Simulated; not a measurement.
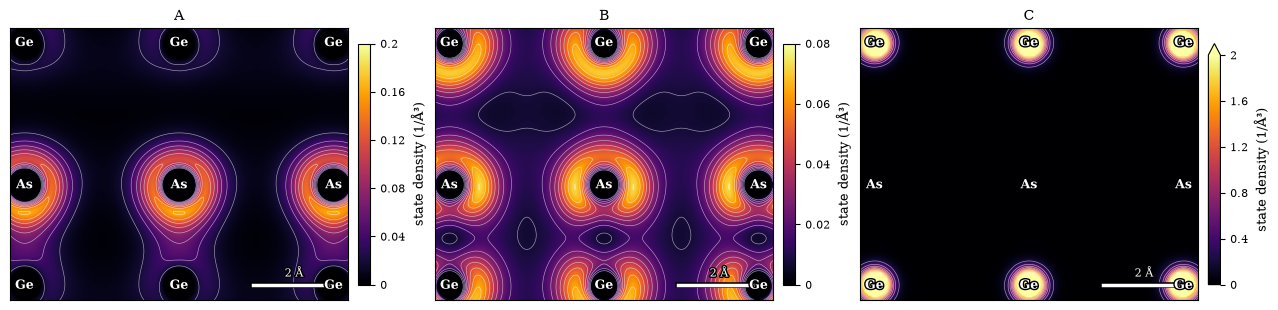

GeAs: densities of the states in three energy windows, on the (010) plane of the conventional cell.

Space group I4mm; not relaxed (largest force 0.7 eV/Å).

Level of theory: DFT PBEsol, scalar-relativistic, plane waves, PAW.

The plotted fields are those of the smooth pseudo-waves, so they aren't physical inside the PAW spheres.

### Match the panels to the energy ranges (zero at the Fermi level): −24.72 to −24.61 eV, −14.1 to −10.7 eV and 0.0 to +1.2 eV.

Panel A: −14.1 to −10.7 eV, a separate group of bands, mainly As 4s (60 %), Ge 4p (20 %) and Ge 4s (15 %).
Panel B: 0.0 to +1.2 eV, the empty states just over the Fermi level, mainly As 4p (40 %), Ge 4p (35 %) and Ge 4s (20 %).
Panel C: −24.72 to −24.61 eV, a separate group of bands (semicore or deep states), mainly Ge 3d (over 95 %).
The characters are Löwdin shares on a minimal set of atomic orbitals.

Time and hardware: of two timed runs behind this (inputs of 2 atoms), the shorter took 14 s of wall time and the longer 39 s, on one thread of Arm Neoverse V1. The hosts were shared, and the program was a development build.
